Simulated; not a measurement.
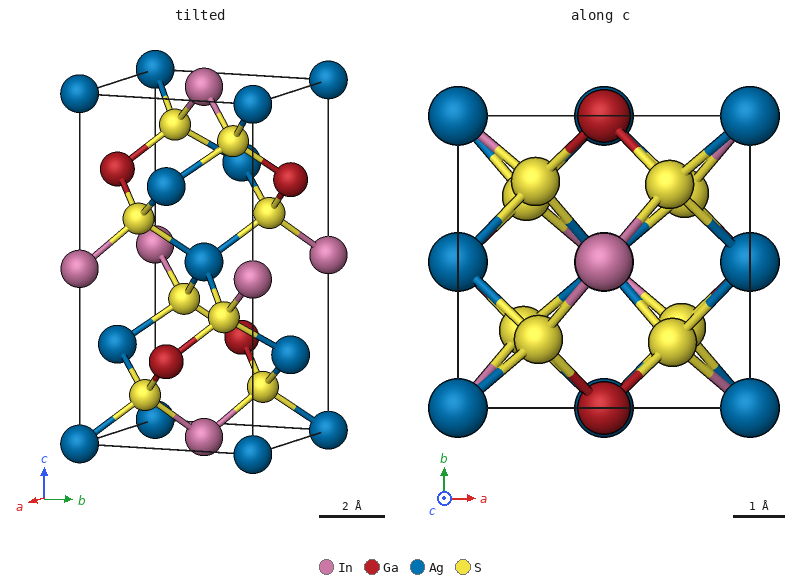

View slightly off an axis and along the c axis, drawn as a ball-and-stick model. The conventional unit cell is drawn as a box.

InGaAg₂S₄, space group I-4 (No. 82), a = 5.818 Å, b = 5.818 Å, c = 10.891 Å, α = 90.00°, β = 90.00°, γ = 90.00°. Starting structure: a structure listed in the Materials Project. Earlier steps of the study, as a rule a relaxation of our own, may have changed the cell and positions, so they can lie some per cent off the listed ones. The program was used for an electronic-structure calculation on it.

This one geometry was computed with an electronic-structure code (DFT, plane waves, PAW) at five levels of theory: PBE with spin-orbit coupling, r2SCAN, HSE06, PBE0 and PBE. It was relaxed beforehand with r2SCAN.

### Which level gives the highest pressure at this volume, and what does that say about its equilibrium volume?

Highest: PBE with spin-orbit coupling (1.8 GPa) and PBE (1.8 GPa), which points to the largest equilibrium volume. Lowest, with the smallest volume: r2SCAN (0.0 GPa), HSE06 (0.5 GPa) and PBE0 (0.3 GPa). Levels within 0.5 GPa of each other can't be told apart.

### How does the band gap change with the level of theory?

PBE with spin-orbit coupling: a gap of 0.72 eV, direct; PBE: a gap of 0.73 eV, direct; r2SCAN: a gap of 1.17 eV, direct; HSE06: a gap of 1.83 eV, direct; PBE0: a gap of 2.48 eV, direct.

### Collect the results in a table.

| level | cutoff (eV) | k-mesh of the run's cell | gap (eV) | pressure (GPa) |
| --- | --- | --- | --- | --- |
| PBE with spin-orbit coupling | 420 | 6×6×6 | 0.72 | 1.8 |
| r2SCAN | 500 | 6×6×6 | 1.17 | 0.0 |
| HSE06 | 420 | 4×4×4 | 1.83 | 0.5 |
| PBE0 | 420 | 4×4×4 | 2.48 | 0.3 |
| PBE | 420 | 6×6×6 | 0.73 | 1.8 |

Gaps are taken on the k-mesh, the band path or extra points of each run.

Run times: 5 timed runs behind this (inputs of 8 atoms) took 32 s to 6.3 min of wall time each (median 2.5 min), on 4 threads of Arm Neoverse N1. For example: PBE band structure, 32 s; r2SCAN single point, 38 s; PBE0 single point, 6 min; HSE06 single point, 6.3 min. Launch command: `dft run input.yaml --threads 4 --pin off --max-ram 5529MiB --backend cpu --events-out ev --progress --plain --runs-dir out`. This isn't a like-for-like benchmark. The hosts were shared with other jobs. The program was a development build.
